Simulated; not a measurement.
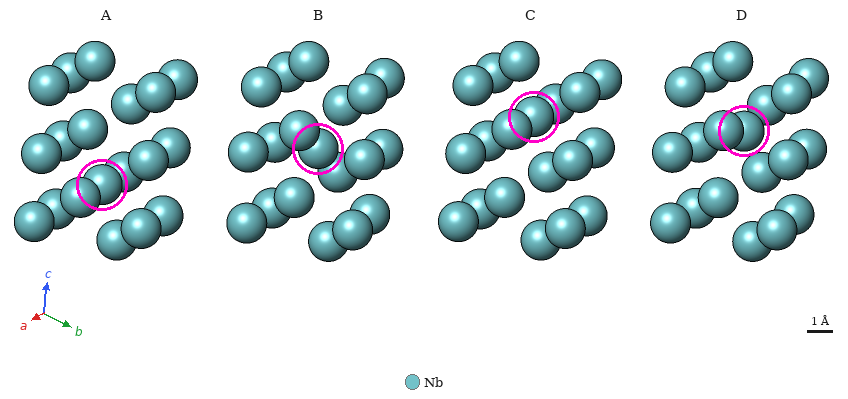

4 geometries from a converged minimum-energy path of a defect cell of composition Nb with a Nb vacancy (7 atoms in the cell), shuffled. Style: spheres-only. Shown: the atoms within 4.4 Å of the middle of the path, slightly off an axis. The moving atom is ringed, with any periodic copies.

All numbers below come from an electronic-structure code, DFT, PAW plane waves, PBE. Settings: plane-wave cutoff 420 eV; k-point mesh 3 × 3 × 3; Gaussian smearing 0.1 eV; 3 movable images; climbing image; force threshold 0.05 eV/Å; iteration limit 40.

Which of them lies highest in energy?

Answer. B. In order along the path, whose images run from 0 to 4: A (image 0, 0.000 eV), B (image 2, +0.281 eV), D (image 3, +0.166 eV), C (image 4, 0.000 eV). It is a vacancy jump: a nearby atom moves into the empty site and leaves its own site empty. A Nb atom travels furthest, 2.83 Å from end to end, along +c, on a straight line. At the highest image its nearest neighbour (Nb) is 2.72 Å away, against 2.84 Å at the start, and the surrounding atoms stand up to 0.23 Å off the mean of their end positions.

Limits of the set-up: the periodic images lie only 5.7 Å apart, so the values are limited by the cell's size.

The run took 85 s on 4 threads of Arm Neoverse V1, with other jobs on the host, peak memory 0.81 GiB.
